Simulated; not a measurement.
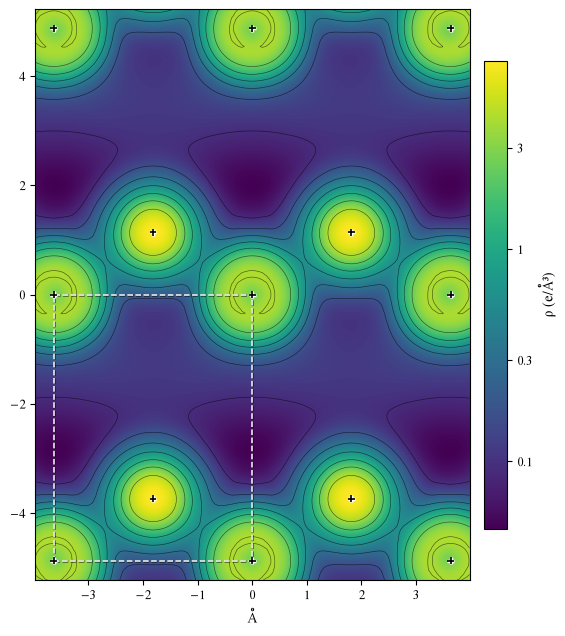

The valence charge density (pseudo) on a plane through atoms (crosses mark nuclei in the plane).

All numbers below come from an electronic-structure code, DFT PBE, scalar-relativistic, plane waves, PAW.

Candidates:
A. ZrO, a = 3.63 Å, b = 3.63 Å, c = 4.87 Å, α = 90.00°, β = 90.00°, γ = 90.00°. Space group P4/nmm; a cell that goes back to a database of computed crystals (as listed there, or changed since), not necessarily the ambient phase.
B. Sb, a = 3.79 Å, b = 3.79 Å, c = 3.79 Å, α = 90.00°, β = 90.00°, γ = 90.00°. Space group Im-3m; a cell that goes back to a database of computed crystals (as listed there, or changed since), not necessarily the ambient phase; computed without spin polarisation.
C. Ru, a = 2.68 Å, b = 2.68 Å, c = 4.24 Å, α = 90.00°, β = 90.00°, γ = 120.00°. Space group P6₃/mmc; a cell that goes back to a database of computed crystals (as listed there, or changed since), not necessarily the ambient phase; computed pressure about 15 GPa in this cell; computed without spin polarisation.

Which candidate gave the map?

Candidate A: ZrO on the (100) plane of the conventional cell, which holds Zr and O. Zr–O (2.14 Å): ρ at the midpoint is about 0.61 e/Å³.

Cost: 3 timed runs behind this needed 6 to 44 s of wall time each, on one thread of Intel Xeon Platinum 8488C (Sapphire Rapids). Launch command: `dft run input.yaml --threads 1 --pin off --max-ram 2560MiB --backend cpu --events-out ev --progress --plain --runs-dir out`. The hosts were shared, so the times are rough. The program was a development build.
